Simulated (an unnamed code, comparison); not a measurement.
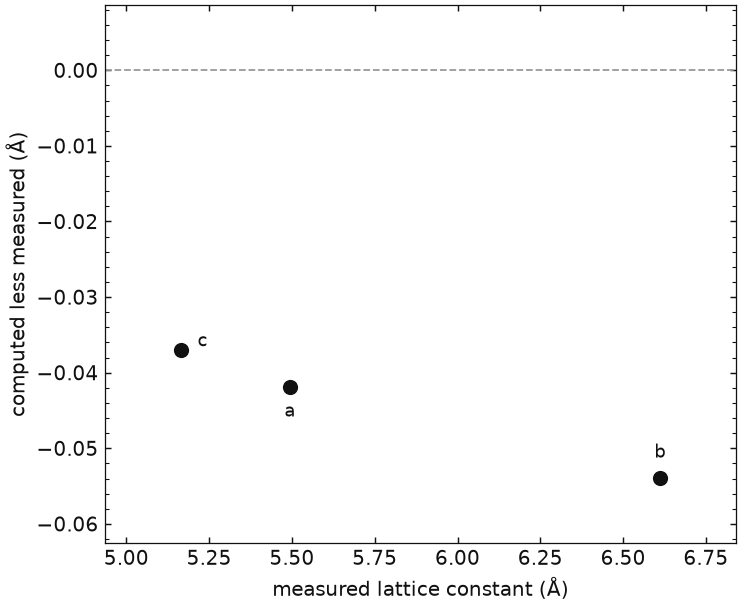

The picture above shows the comparison of calculated and measured values of the lattice constant for MgGeN₂ (wurtzite-derived orthorhombic), space group Pna2_1 (No. 33). The deviations are plotted against the measured values.

How it was computed, with the unnamed code: density functional and related methods for the ideal system with static nuclei, beside a published experiment.

- method: LDA
- wave cutoff: 420 eV
- k mesh: 4x4x6

The measurement: powder.

**How well does the calculation follow the measurement?**

The mean deviation, computed less measured, is −0.044 Å and the mean absolute deviation 0.044 Å; every computed value is too low.

**Which value is missed most?**

The largest miss is that of b: 6.557 computed against 6.611 Å measured.

Keep in mind: measured value quoted from an earlier experiment.

Notes kept with the whole set of runs made for this paper; some concern runs or levels that aren't shown here:
- Finished on this crystal but giving none of the quantities compared: PBE+SOC.

Time and hardware: 6 of the runs behind this (unnamed code; inputs of 16 atoms) needed 9.4 s to 2.5 min of wall time each (median 2 min), on 4 to 8 threads of Intel Xeon Platinum 8375C (Ice Lake) or Intel Xeon at 2.5 GHz (Skylake/Cascade Lake). The hosts were shared, so the times are rough. The unnamed code was a development build.
